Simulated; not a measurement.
## A series of single points on KTaO3

System: KTaO3 (P4/mmm, 5 atoms in the cell).
Method: DFT PBE, scalar-relativistic, plane waves, PAW, no spin polarisation.

The 7 runs differ only in the geometry, by a strain of the cell at fixed fractional positions. Against run 4, the strain is εyy = η. The structure derives from an entry of the Crystallography Open Database.

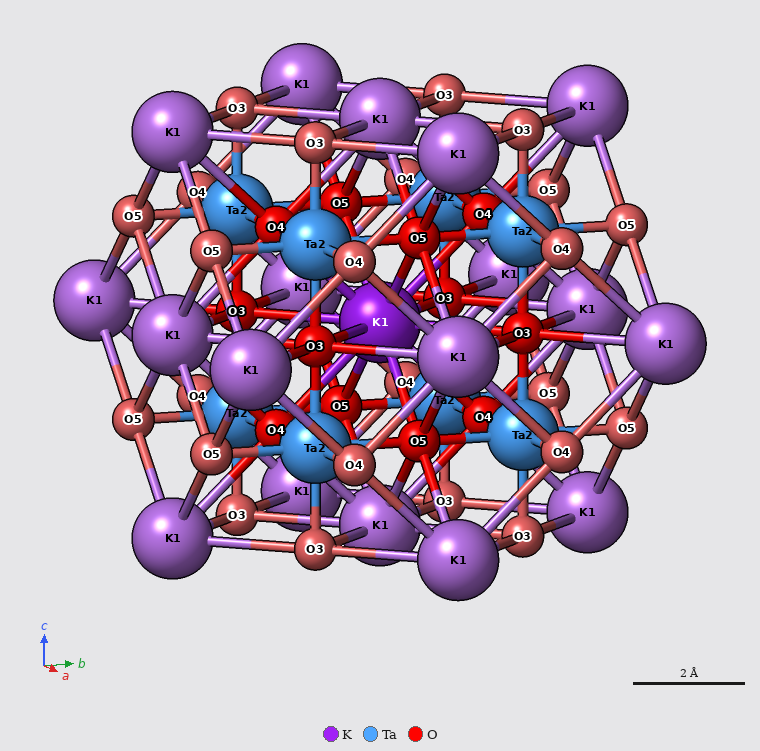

Figure 1. The structure of run 4 (ball-and-stick view of the cell of the calculation, set on other vectors, seen slightly off an axis; neighbours outside the cell are drawn fainter; atoms are numbered from 1 in the order of the input).

## Input of run 4
```yaml
crystal:
  lattice:
    - [3.7431111446, 0.0, 0.0]
    - [0.0, 4.0248506931, 0.0]
    - [0.0, 0.0, 4.0248506931]
  atoms:
    - { symbol: K, position: [0.5, 0.5, 0.5] }
    - { symbol: Ta, position: [0.0, 0.0, 0.0] }
    - { symbol: O, position: [0.5, 0.0, 0.0] }
    - { symbol: O, position: [0.0, 0.5, 0.0] }
    - { symbol: O, position: [0.0, 0.0, 0.5] }
basis:
  ecutwfc: 520.0
kpoints:
  mp_grid: { grid: [8, 8, 8] }
hamiltonian:
  xc: pbe
scf:
  occupations: { method: gaussian, width: 0.05 }
output:
  forces: true
  stress: true
  eigenvalues: true
```

Command:
```bash
dft run input.yaml --threads 1 --pin off --max-ram 2048MiB --backend cpu --events-out ev --progress --plain --runs-dir out
```

Lattice vectors (Å) and fractional positions of run 4:
```
   3.743111    0.000000    0.000000
   0.000000    4.024851    0.000000
   0.000000    0.000000    4.024851
K   0.500000  0.500000  0.500000
Ta  0.000000  0.000000  0.000000
O   0.500000  0.000000  0.000000
O   0.000000  0.500000  0.000000
O   0.000000  0.000000  0.500000
```

Run 6 differs from it as follows:
```diff
-    - [0.0, 4.0248506931, 0.0]
+    - [0.0, 4.2128112205, 0.0]
```

## Results, with one run withheld

```tsv
run	strain parameter η (%)	free energy per atom, from the lowest run given (meV)	pressure (GPa)	gap on the mesh (eV)
1	−7.0000	145.92	40.23	2.38
2	−4.6700	69.26	31.47	2.31
3	−2.3300	23.29	24.23	2.25
4	0.0000	2.02	18.31	2.18
5	2.3300	0.00	13.47	2.10
6	4.6700	?	?	?
7	7.0000	37.70	6.27	1.93
```

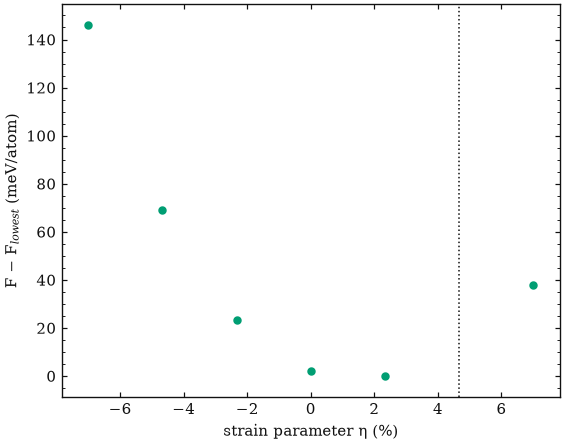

Figure 2. Free energy per atom of the runs given; the dotted line marks run 6.

Fit the runs given and predict run 6.

A cubic polynomial in the coordinate, fitted to the 6 runs given, misses them by at most 0.36 meV per atom. With x = η + 0.7783, it reads F = 6.4092 − 7.5254 x + 1.988 x² − 0.064793 x³ (meV per atom). At run 6 it gives 13.94 meV per atom, and the run itself gives 13.08. The fit has its minimum at η = 1.3322 %. The gap on the mesh goes, without turning, from 2.38 eV in run 1 to 1.93 eV in run 7; run 6 has 2.02 eV. These are gaps of this functional on this mesh, which can miss the band edges; they aren't the measured gap.

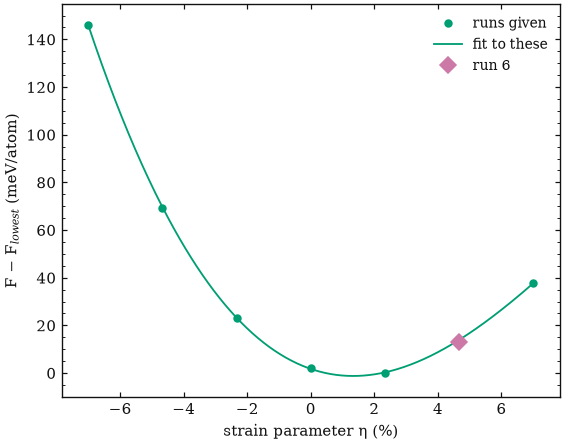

Figure 3. The fit and the withheld run.

## Output, shortened to warnings, some set-up lines, iterations and results (run 6)
```
Basis set: ecut = 520 eV, 1709 PW (Γ), exchange–correlation on 60×64×60 points (8 copies of the dense FFT grid, shifted against one another)
Symmetry: 8 space group operations
k-points: 125 of 512
Initial density: superposition of atomic densities (neutral atoms: chi_scale 0, normalization atom), corrected by the library's trained network
[...]
SCF iter   1: F=—  HF=-13177.656061 eV  |F-HF|=—  |Δ(HF+E_count)|=         —  Δρ=1.84e-3  dr2=1.08e-3  ethr=1.77e-3  ⟨swp⟩=6.2  Hψ=15446  notcnv=0
SCF iter   2: F=—  HF=-13177.656252 eV  |F-HF|=—  |Δ(HF+E_count)|=   1.91e-4  Δρ=8.95e-4  dr2=1.88e-4  ethr=2.69e-6  ⟨swp⟩=2.0  Hψ=6599  notcnv=0
SCF iter   3: F=—  HF=-13177.656348 eV  |F-HF|=—  |Δ(HF+E_count)|=   9.59e-5  Δρ=4.26e-4  dr2=6.43e-5  ethr=4.69e-7  ⟨swp⟩=2.3  Hψ=4510  notcnv=0
SCF iter   4: F=—  HF=-13177.656178 eV  |F-HF|=—  |Δ(HF+E_count)|=   1.71e-4  Δρ=1.06e-4  dr2=6.96e-6  ethr=1.61e-7  ⟨swp⟩=2.0  Hψ=4678  notcnv=0
SCF iter   5: F=—  HF=-13177.656177 eV  |F-HF|=—  |Δ(HF+E_count)|=   6.77e-7  Δρ=5.09e-5  dr2=1.38e-6  ethr=1.74e-8  ⟨swp⟩=2.0  Hψ=4821  notcnv=0
SCF iter   6: F=—  HF=-13177.656177 eV  |F-HF|=—  |Δ(HF+E_count)|=   2.98e-8  Δρ=1.21e-5  dr2=1.01e-7  ethr=3.46e-9  ⟨swp⟩=2.0  Hψ=4704  notcnv=0
SCF iter   7: F=-13177.656177 eV  HF=-13177.656177 eV  |F-HF|=2.37e-8  |Δ(HF+E_count)|=   1.40e-8  Δρ=8.37e-6  dr2=3.39e-8  ethr=2.50e-10  ⟨swp⟩=8.4  Hψ=12627  notcnv=0
SCF 1 converged in 7 iterations: F = -13177.656177 eV  dr2 = 3.39e-8
SCF converged after 7 iterations
Free energy (F): -13177.656177 eV
Harris-Foulkes:  -13177.656177 eV  (|F-HF|=2.37e-8)
Internal energy: -13177.656177 eV  (E = F + TS)
E sigma→0 (E₀):  -13177.656177 eV
Fermi energy:    9.887188 eV
--- Per-component energies (eV) ---
  E_band       = -252.608801
  E_kinetic    = 1147.812946
  E_local      = -2239.004024  (includes V_loc(G=0)·N_el)
  E_nonlocal   = 171.561219
  E_hartree    = 785.067749
  E_xc         = -576.319505
  E_vxc        = -653.137783  (∫ρ·V_xc dr)
  E_paw        = -9653.629528  (= ΣΔE_a)
  E_vpaw       = -249.978201  (= ΣTr[D̂ρ^β])
  E_aug_tail   = 0.002358  (compensation charges beyond the density's cutoff)
  E_ewald      = -2813.147391
  E_smearing   = -0.000000  (= −TS)
  E_closure    = 0.000000  (closes the sum)
  Σ components = -13177.656177   (vs F -13177.656177, Δ=0.00e0)
--- Forces (eV/Å), atoms counted from 1 ---
  atom   1  K      0.00000000     0.00000000     0.00000000
  atom   2  Ta     0.00000000     0.00000000     0.00000000
  atom   3  O     -0.00000000     0.00000000     0.00000000
  atom   4  O      0.00000000     0.00000000     0.00000000
  atom   5  O     -0.00000000     0.00000000     0.00000000
  max |Σ_I F_I| component: 1.18e-30 eV/Å
--- Stress (GPa, compression-positive) ---
       37.052820       0.000000       0.000000
        0.000000     -10.972426       0.000000
        0.000000       0.000000       2.390407
  P = ⅓ Tr σ = 9.4903 GPa (94.903 kbar)
```

Notes: Spin–orbit coupling is left out, which matters for Ta.

Cost: 7 timed runs behind this (PBE single point; inputs of 5 atoms) needed 6.6 to 14 s of wall time each (median 11 s), on one thread of Arm Neoverse V2. The hosts were shared, and the program was a development build.
